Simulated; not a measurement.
**Two runs on LaCuNi4**

System: LaCuNi4 (P-6m2, 6 atoms in the cell, total charge −0.2).
Method of run 1: DFT r2SCAN, scalar-relativistic, plane waves, PAW, spin-polarised.

The structure derives from a Materials Project entry. Text and figures count atoms from 1; the logs count them from 0 in places.

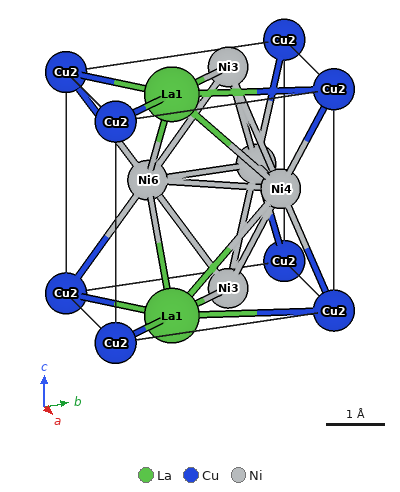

**Figure 1.** The input geometry (ball-and-stick view of the cell of the calculation, seen slightly off an axis; atoms are numbered from 1 in the order of the input).

The input, run 1:
```yaml
crystal:
  lattice:
    - [4.9923574773, 0.0, 0.0]
    - [-2.4961787386, 4.3235084001, 0.0]
    - [0.0, 0.0, 3.93971824]
  atoms:
    - { symbol: La, position: [0.66666667, 0.33333333, 0.0], spin: -0.06 }
    - { symbol: Cu, position: [0.0, 0.0, 0.0], spin: 0.01 }
    - { symbol: Ni, position: [0.33333333, 0.66666667, 0.0], spin: 0.34 }
    - { symbol: Ni, position: [0.66471697, 0.83235848, 0.5], spin: 0.33 }
    - { symbol: Ni, position: [0.16764152, 0.83235848, 0.5], spin: 0.33 }
    - { symbol: Ni, position: [0.16764152, 0.33528303, 0.5], spin: 0.33 }
magnetization:
  spin_polarized: true
total_charge: -0.2
basis:
  ecutwfc: 500
  fft_grid_basis: typed
kpoints:
  mp_grid: { grid: [9, 9, 8] }
hamiltonian:
  xc: r2scan
  pseudopotentials: { kind: paw }
scf:
  occupations: { method: gaussian, width: 0.05 }
output:
  forces: true
  stress: true
  eigenvalues: true
  bader: true
  write_density: true
  volumetric_format: npy
  populations: true
```

Launched with:
```bash
dft run input.yaml --threads 2 --pin off --max-ram 4096MiB --backend cpu --events-out ev --progress --plain --runs-dir out
```

Hardware: 2 threads of Arm Neoverse N1, 98 GiB of memory available, shared host.

Output, shortened to warnings, some set-up lines, iterations and results (run 1):
```
Warning: where an SCF of this run starts from atoms to list the orders of its open shells, La (site 0, from 0) starts with -0.13 μB on its 4f shell, in the place of the -0.06 μB that the deck gives it: an open f shell starts with all that it can hold by Hund's first rule. To start from spheres of the given moment, type scf.initial_density.shell_occupations: []
Basis set: ecut = 500 eV, 2133 PW (Γ), exchange–correlation on 160×160×120 points (64 copies of the dense FFT grid, shifted against one another)
Symmetry: 12 space group operations
k-points: 60 of 648 (time reversal used)
Initial density: superposition of atomic densities (chi_scale 0.1, normalization cell, long waves kept (reshape's long-wave potential 0.00 eV rms))
[...]
SCF iter   1: F=—  HF=-36279.152531 eV  |F-HF|=—  |Δ(HF+E_count)|=         —  Δρ=2.62e-1 (↑2.62e-1 ↓2.59e-1)  dr2=2.07e2  dr2_τ=2.31e-1  dr2_m=1.91e-2  M=0.835 μB ∫|m|=1.459 …
SCF iter   2: F=—  HF=-36280.290535 eV  |F-HF|=—  |Δ(HF+E_count)|=    1.14e0  Δρ=1.13e-1 (↑1.13e-1 ↓1.12e-1)  dr2=2.13e1  dr2_τ=3.30e-1  dr2_m=7.95e-2  M=1.187 μB ∫|m|=1.609 …
SCF iter   3: F=—  HF=-36272.027709 eV  |F-HF|=—  |Δ(HF+E_count)|=    8.26e0  Δρ=3.98e-2 (↑3.98e-2 ↓3.86e-2)  dr2=2.40e0  dr2_τ=1.12e-2  dr2_m=1.04e-2  M=1.177 μB ∫|m|=1.648 …
SCF iter   4: F=—  HF=-36272.721867 eV  |F-HF|=—  |Δ(HF+E_count)|=   6.94e-1  Δρ=1.64e-2 (↑1.64e-2 ↓1.60e-2)  dr2=6.18e-1  dr2_τ=1.63e-3  dr2_m=1.40e-3  M=1.145 μB ∫|m|=1.676 …
SCF iter   5: F=—  HF=-36272.929600 eV  |F-HF|=—  |Δ(HF+E_count)|=   2.08e-1  Δρ=1.66e-2 (↑1.66e-2 ↓1.61e-2)  dr2=6.12e-1  dr2_τ=1.64e-3  dr2_m=1.09e-3  M=1.138 μB ∫|m|=1.678 …
[... 13 lines ...]
SCF iter  19: F=—  HF=-36275.153359 eV  |F-HF|=—  |Δ(HF+E_count)|=   5.05e-6  Δρ=1.66e-5 (↑1.64e-5 ↓1.66e-5)  dr2=4.99e-7  dr2_τ=2.75e-9  dr2_m=1.12e-8  M=0.907 μB ∫|m|=1.518 …
SCF iter  20: F=—  HF=-36275.153359 eV  |F-HF|=—  |Δ(HF+E_count)|=   5.01e-7  Δρ=7.05e-6 (↑5.96e-6 ↓7.05e-6)  dr2=4.92e-8  dr2_τ=7.77e-10  dr2_m=4.73e-9  M=0.907 μB …
SCF iter  21: F=—  HF=-36275.153359 eV  |F-HF|=—  |Δ(HF+E_count)|=   7.35e-8  Δρ=5.05e-6 (↑4.64e-6 ↓5.05e-6)  dr2=2.57e-8  dr2_τ=4.30e-10  dr2_m=8.12e-10  M=0.907 μB …
SCF iter  22: F=-36275.153359 eV  HF=-36275.153359 eV  |F-HF|=1.59e-9  |Δ(HF+E_count)|=   6.86e-8  Δρ=3.49e-6 (↑2.48e-6 ↓3.49e-6)  dr2=2.04e-8  dr2_τ=7.47e-11  dr2_m=1.23e-9  …
SCF 1 converged in 22 iterations: F = -36275.153359 eV  dr2 = 2.04e-8
this state was not tested for a lower state beside it, because the mixer in use, unlike msr1, does not test its closes by its own steps (another_mixer; see scf.mixing.algorithm and scf.lower_state_search)
SCF converged after 22 iterations
Magnetization: 0.9067 μB (51.5533 up, 50.6467 down)
Absolute magnetization: 1.5208 μB (∫|ρ↑−ρ↓|, with the PAW one-centre terms)
Spin contamination: 0.0447 ħ² per cell (⟨S²⟩ above its minimum at these occupations)
Per-site moments (μB) at R_I (Å): [(-0.051212078391988824, 1.1889648100295616), (0.009713490365767113, 1.008870962796242), (0.29137504287238125, 1.0047647055544873), (0.2928530801627089, 1.0047647055544873), (0.29285308016270933, 1.0047647055544875), (0.2928530801627092, 1.0047647055544875)]
Free energy (F): -36275.153359 eV
Harris-Foulkes:  -36275.153359 eV  (|F-HF|=1.59e-9)
Internal energy: -36275.147547 eV  (E = F + TS)
E sigma→0 (E₀):  -36275.150453 eV
Entropy (-TS):   -0.005813 eV (-0.969 meV/atom)
Fermi energy:    16.369259 eV
--- Per-component energies (eV) ---
  E_band       = -1719.720407
  E_kinetic    = 1633.393121
  E_local      = -21946.573948  (includes V_loc(G=0)·N_el)
  E_nonlocal   = 3056.125367
  E_hartree    = 9525.668285
  E_xc         = -534.310307
  E_vxc        = -758.336639  (∫ρ·V_xc dr)
  E_paw        = -13699.051712  (= ΣΔE_a)
  E_vpaw       = -2808.346624  (= ΣTr[D̂ρ^β])
  E_aug_tail   = 0.001076  (compensation charges beyond the density's cutoff)
  E_vtau       = 52.686036  (kinetic-family band-sum trace: ∫τ·v_τ [+ j·A + Jᵃ·Aᵃ] dr)
  E_ewald      = -14308.966558
  E_core_change = -1.432870  (= ΣΔE_core)
  E_smearing   = -0.005813  (= −TS)
  E_closure    = -0.000000  (closes the sum)
  E_deformation_potential = -5.081733  (in the stress; not in F)
  Σ components = -36275.153359   (vs F -36275.153359, Δ=0.00e0)
--- Forces (eV/Å), atoms counted from 1 ---
  atom   1  La     0.00000000     0.00000000     0.00000000
  atom   2  Cu     0.00000000    -0.00000000     0.00000000
  atom   3  Ni    -0.00000000     0.00000000     0.00000000
  atom   4  Ni     0.02527380     0.01459184     0.00000000
  atom   5  Ni    -0.02527380     0.01459184     0.00000000
  atom   6  Ni    -0.00000000    -0.02918367     0.00000000
  max |Σ_I F_I| component: 1.50e-17 eV/Å
--- Stress (GPa, compression-positive) ---
       -1.682393      -0.000000       0.000000
       -0.000000      -1.682393       0.000000
        0.000000       0.000000      -2.039974
  P = ⅓ Tr σ = -1.8016 GPa (-18.016 kbar)
--- Löwdin populations: 6 sites ---
  site symbol       q [e]    m [muB]
     0     La     11.4510    -0.1510
     1     Cu     18.6510     0.0136
     2     Ni     17.7613     0.2886
     3     Ni     17.8066     0.2816
     4     Ni     17.8066     0.2816
[...]
```

For run 2 the input was changed thus:
```diff
-    - [4.9923574773, 0.0, 0.0]
-    - [-2.4961787386, 4.3235084001, 0.0]
-    - [0.0, 0.0, 3.93971824]
+    - [4.8200681485, 0.0, 0.0]
+    - [-2.4100340742, 4.1743014645, 0.0]
+    - [0.0, 0.0, 3.8037561391]
-total_charge: -0.2
+  elf: true
```

What does this change do to the results?

The total energies belong to different systems, so their difference says nothing on which is more stable or more accurate. The pressure goes from −1.80 to 19.46 GPa. The largest force goes from 0.029 to 0.095 eV/Å. The volume per atom goes from 14.17 to 12.76 Å³. A charged cell is computed with a uniform neutralising background, so its energy and pressure depend on the cell and aren't those of a real crystal. The SCF takes 21 iterations against 22. The plane waves at Γ go from 2133 to 1915.

Output, shortened to warnings, some set-up lines, iterations and results (run 2):
```
Warning: where an SCF of this run starts from atoms to list the orders of its open shells, La (site 0, from 0) starts with -0.13 μB on its 4f shell, in the place of the -0.06 μB that the deck gives it: an open f shell starts with all that it can hold by Hund's first rule. To start from spheres of the given moment, type scf.initial_density.shell_occupations: []
Basis set: ecut = 500 eV, 1915 PW (Γ), exchange–correlation on 144×144×120 points (64 copies of the dense FFT grid, shifted against one another)
Symmetry: 12 space group operations
k-points: 60 of 648 (time reversal used)
Initial density: superposition of atomic densities (chi_scale 0.1, normalization cell, long waves kept (reshape's long-wave potential 0.00 eV rms))
[...]
SCF iter   1: F=—  HF=-36278.841704 eV  |F-HF|=—  |Δ(HF+E_count)|=         —  Δρ=2.17e-1 (↑2.15e-1 ↓2.17e-1)  dr2=1.22e2  dr2_τ=1.55e-1  dr2_m=1.59e-2  M=0.931 μB ∫|m|=1.341 …
SCF iter   2: F=—  HF=-36278.180781 eV  |F-HF|=—  |Δ(HF+E_count)|=   6.61e-1  Δρ=8.95e-2 (↑8.55e-2 ↓8.95e-2)  dr2=1.09e1  dr2_τ=1.52e-1  dr2_m=6.39e-2  M=1.172 μB ∫|m|=1.567 …
SCF iter   3: F=—  HF=-36274.237365 eV  |F-HF|=—  |Δ(HF+E_count)|=    3.94e0  Δρ=2.27e-2 (↑2.27e-2 ↓2.13e-2)  dr2=6.21e-1  dr2_τ=5.38e-3  dr2_m=7.51e-3  M=1.166 μB ∫|m|=1.609 …
SCF iter   4: F=—  HF=-36275.267018 eV  |F-HF|=—  |Δ(HF+E_count)|=    1.03e0  Δρ=1.63e-2 (↑1.63e-2 ↓1.62e-2)  dr2=7.66e-1  dr2_τ=1.45e-3  dr2_m=1.42e-3  M=1.146 μB ∫|m|=1.634 …
SCF iter   5: F=—  HF=-36275.672378 eV  |F-HF|=—  |Δ(HF+E_count)|=   4.05e-1  Δρ=1.55e-2 (↑1.55e-2 ↓1.54e-2)  dr2=6.59e-1  dr2_τ=1.30e-3  dr2_m=8.33e-4  M=1.128 μB ∫|m|=1.633 …
[... 12 lines ...]
SCF iter  18: F=—  HF=-36277.944766 eV  |F-HF|=—  |Δ(HF+E_count)|=   8.73e-7  Δρ=2.31e-5 (↑2.12e-5 ↓2.31e-5)  dr2=7.81e-7  dr2_τ=2.84e-9  dr2_m=3.60e-9  M=0.899 μB ∫|m|=1.448 …
SCF iter  19: F=—  HF=-36277.944766 eV  |F-HF|=—  |Δ(HF+E_count)|=   5.21e-7  Δρ=1.54e-5 (↑1.35e-5 ↓1.54e-5)  dr2=3.48e-7  dr2_τ=7.62e-10  dr2_m=1.96e-9  M=0.899 μB …
SCF iter  20: F=—  HF=-36277.944766 eV  |F-HF|=—  |Δ(HF+E_count)|=   1.02e-7  Δρ=5.65e-6 (↑5.45e-6 ↓5.65e-6)  dr2=4.55e-8  dr2_τ=1.99e-10  dr2_m=5.75e-10  M=0.899 μB …
SCF iter  21: F=-36277.944767 eV  HF=-36277.944767 eV  |F-HF|=1.75e-8  |Δ(HF+E_count)|=   6.69e-8  Δρ=5.08e-6 (↑3.33e-6 ↓5.08e-6)  dr2=4.47e-8  dr2_τ=1.81e-10  dr2_m=1.69e-9  …
SCF 1 converged in 21 iterations: F = -36277.944767 eV  dr2 = 4.47e-8
this state was not tested for a lower state beside it, because the mixer in use, unlike msr1, does not test its closes by its own steps (another_mixer; see scf.mixing.algorithm and scf.lower_state_search)
SCF converged after 21 iterations
Magnetization: 0.8987 μB (51.4494 up, 50.5506 down)
Absolute magnetization: 1.4501 μB (∫|ρ↑−ρ↓|, with the PAW one-centre terms)
Spin contamination: 0.0362 ħ² per cell (⟨S²⟩ above its minimum at these occupations)
Per-site moments (μB) at R_I (Å): [(-0.04637557924810314, 1.147932902747568), (0.017523869593769722, 0.974054205022071), (0.2807745704634871, 0.9700896572447578), (0.28282628598594844, 0.9700896572447578), (0.2828262859859491, 0.9700896572447582), (0.282826285985948, 0.9700896572447582)]
Free energy (F): -36277.944767 eV
Harris-Foulkes:  -36277.944767 eV  (|F-HF|=1.75e-8)
Internal energy: -36277.940443 eV  (E = F + TS)
E sigma→0 (E₀):  -36277.942605 eV
Entropy (-TS):   -0.004324 eV (-0.721 meV/atom)
Fermi energy:    18.517513 eV
--- Per-component energies (eV) ---
  E_band       = -1522.052941
  E_kinetic    = 1643.796880
  E_local      = -21129.284541  (includes V_loc(G=0)·N_el)
  E_nonlocal   = 3050.364518
  E_hartree    = 9211.695644
  E_xc         = -538.840805
  E_vxc        = -765.241639  (∫ρ·V_xc dr)
  E_paw        = -13693.811701  (= ΣΔE_a)
  E_vpaw       = -2798.245572  (= ΣTr[D̂ρ^β])
  E_aug_tail   = 0.001106  (compensation charges beyond the density's cutoff)
  E_vtau       = 53.187636  (kinetic-family band-sum trace: ∫τ·v_τ [+ j·A + Jᵃ·Aᵃ] dr)
  E_ewald      = -14820.428672
  E_core_change = -1.432870  (= ΣΔE_core)
  E_smearing   = -0.004324  (= −TS)
  E_closure    = -0.000000  (closes the sum)
  Σ components = -36277.944767   (vs F -36277.944767, Δ=0.00e0)
--- Forces (eV/Å), atoms counted from 1 ---
  atom   1  La    -0.00000000     0.00000000     0.00000000
  atom   2  Cu     0.00000000     0.00000000     0.00000000
  atom   3  Ni     0.00000000     0.00000000     0.00000000
  atom   4  Ni     0.08242247     0.04758663     0.00000000
  atom   5  Ni    -0.08242247     0.04758663     0.00000000
  atom   6  Ni    -0.00000000    -0.09517327     0.00000000
  max |Σ_I F_I| component: 2.78e-17 eV/Å
--- Stress (GPa, compression-positive) ---
       19.063653       0.000000       0.000000
        0.000000      19.063653       0.000000
        0.000000       0.000000      20.247612
  P = ⅓ Tr σ = 19.4583 GPa (194.583 kbar)
--- Löwdin populations: 6 sites ---
  site symbol       q [e]    m [muB]
     0     La     11.5402    -0.1422
     1     Cu     18.5786     0.0197
     2     Ni     17.7128     0.2776
     3     Ni     17.7711     0.2724
     4     Ni     17.7711     0.2724
     5     Ni     17.7711     0.2724
[...]
```

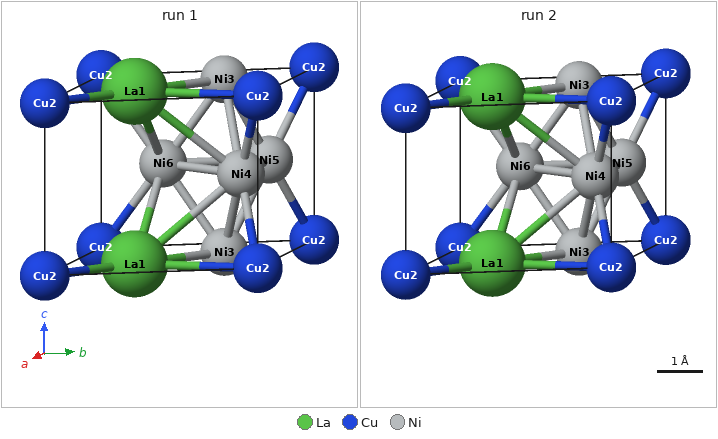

**Figure 2.** The two input geometries at one scale (ball-and-stick view of the cell of the calculation, seen slightly off an axis). No atom moves by more than 0.005 Å relative to the cell. The volume changes by −10.0 %, with a = b 4.992 → 4.820 Å (−3.5 %), c 3.940 → 3.804 Å (−3.5 %). Among the contacts that change: La1–Ni4 3.180 → 3.070 Å, La1–Ni3 2.882 → 2.783 Å, La1–Cu2 2.882 → 2.783 Å, Ni4–Ni5 2.511 → 2.424 Å.

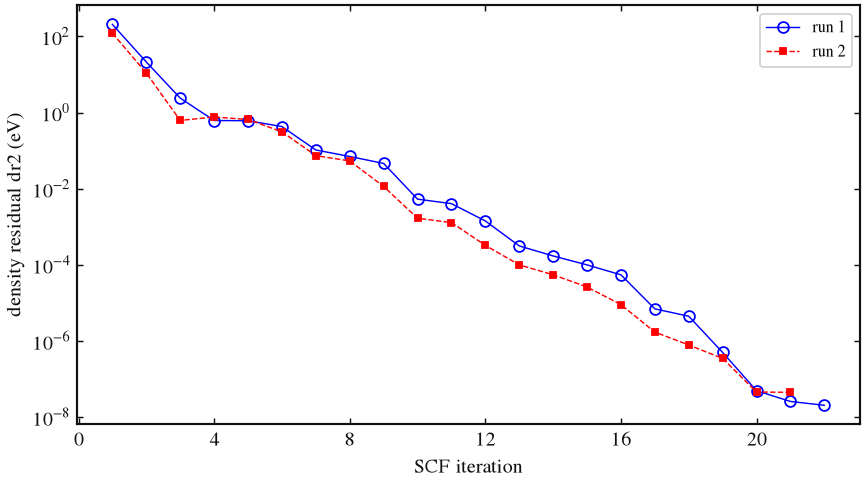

**Figure 3.** Convergence of the two runs: density residual dr2 against the SCF iteration. Run 1 takes 22 iterations in all, and run 2 takes 21.

The two runs side by side:

```csv
quantity,run 1,run 2
outcome,converged,converged
free energy per atom (eV),−6045.8589,−6046.3241
"energy per atom, smearing taken to zero (eV)",−6045.8584,−6046.3238
gap on the mesh (eV),0.00,0.00
net moment of the cell (μB),0.91,0.90
absolute moment of the cell (μB),1.52,1.45
pressure (GPa),−1.80,19.46
volume per atom (Å³),14.17,12.76
largest force (eV/Å),0.029,0.095
SCF iterations,22,21
irreducible k-points,60,60
plane waves at Γ,2133,1915
wall time (shared host),6.6 min,6.3 min
```

For both runs: Warnings: no lower state was ruled out. For run 2: The cell is under a pressure of 19.5 GPa at this level, so it is not at its volume of zero pressure.
